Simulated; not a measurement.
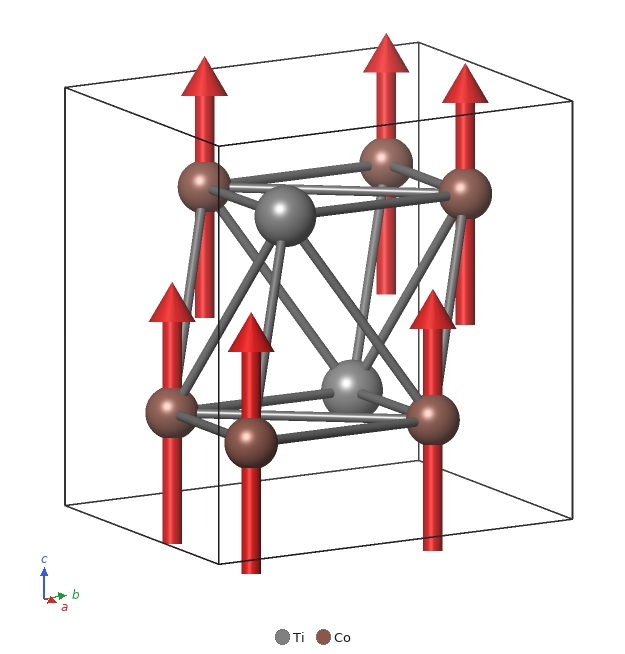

The image is a ball-and-stick drawing of a crystal, viewed slightly off an axis. Thin lines show the simulation cell, with boundary atoms drawn in all their periodic places. Arrows are the site magnetic moments above 0.25 μB; longer means larger, and red and blue are up and down (without spin-orbit coupling the axis itself is arbitrary).

This is the state reached for TiCo3. The calculation used DFT PBEsol, scalar-relativistic, plane waves, PAW, with 420 eV cutoff, a 12×12×10 k-point mesh, Gaussian smearing of 0.15 eV, collinear spins.

### Characterise the magnetic order.

Parallel main moments (within this cell). Site moments: 6 Co +1.0 μB. The net spin moment of the whole cell is 5.3 μB, including what lies between the atoms and on sites without an arrow.

It goes back to a structure listed in the Materials Project. Earlier steps of the study, as a rule a relaxation of our own, may have changed the cell and positions, so they can lie some per cent off the listed ones. A calculation with the program used it as input.

The PBEsol single point behind this (8 atoms in its input) took 53 s on 2 threads of Intel Xeon 6975P-C (Granite Rapids), with a peak memory of 1.4 GiB. Launch command: `dft run input.yaml --threads 2 --pin off --max-ram 5120MiB --backend cpu --events-out ev --progress --plain --runs-dir out`. The host was shared, so the time is rough. The program was a development build.
